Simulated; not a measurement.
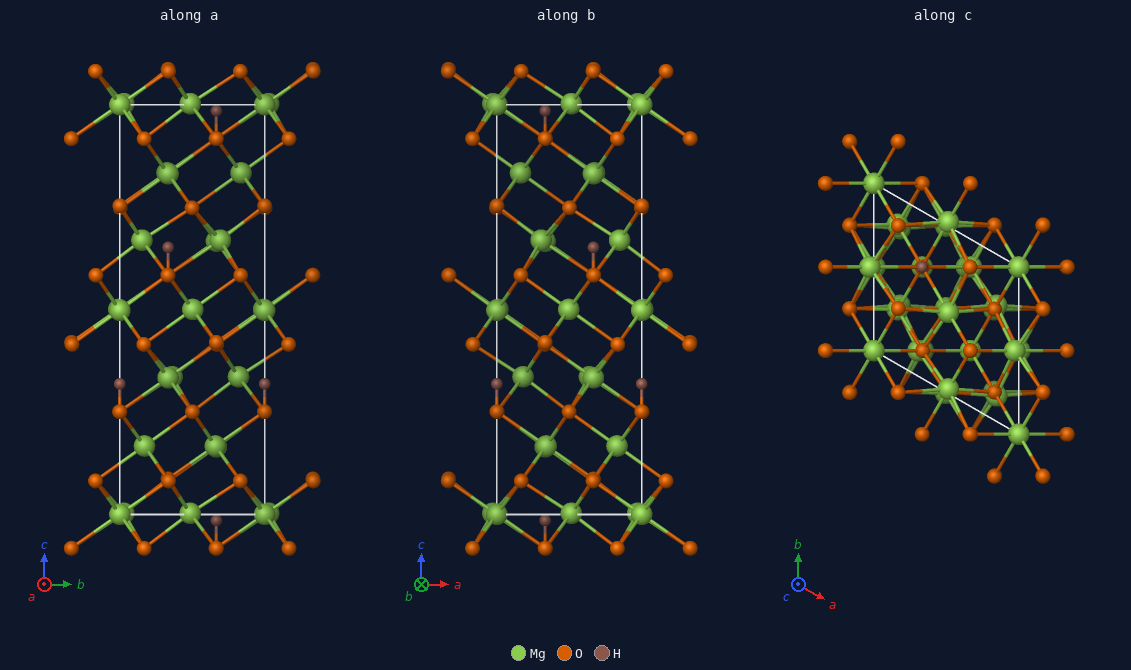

Shown here is a ball-and-stick view of the crystal, taken along the a axis, along the b axis and along the c axis. One conventional unit cell is framed, with atoms on its boundary repeated. Some neighbours outside the box are added.

Cell parameters: a = 5.96 Å, b = 5.96 Å, c = 14.60 Å, α = 90.00°, β = 90.00°, γ = 120.00°.

The composition is Mg₈HO₈.

Question: What kind of lattice is this?

Answer: Rhombohedral (trigonal R) lattice; the crystal system is trigonal.

Question: What is the coordination of H?

Answer: Each H has one O at about 1.0 Å.

Question: How do the bonded atoms link up through the crystal?

Answer: The bonds build a three-dimensional framework.

The model was built from a structure listed in the Materials Project, repeated into a supercell with a point defect put in. Later steps of the study changed the cell or its atoms. It went into a calculation with the program.

Timing: the PBEsol path search behind this (17 atoms in its input) took 21 s of wall time on 4 threads of virtual AMD Turin (Zen 5), with a peak memory of 0.84 GiB. The host was shared with other jobs. The program was a development build.
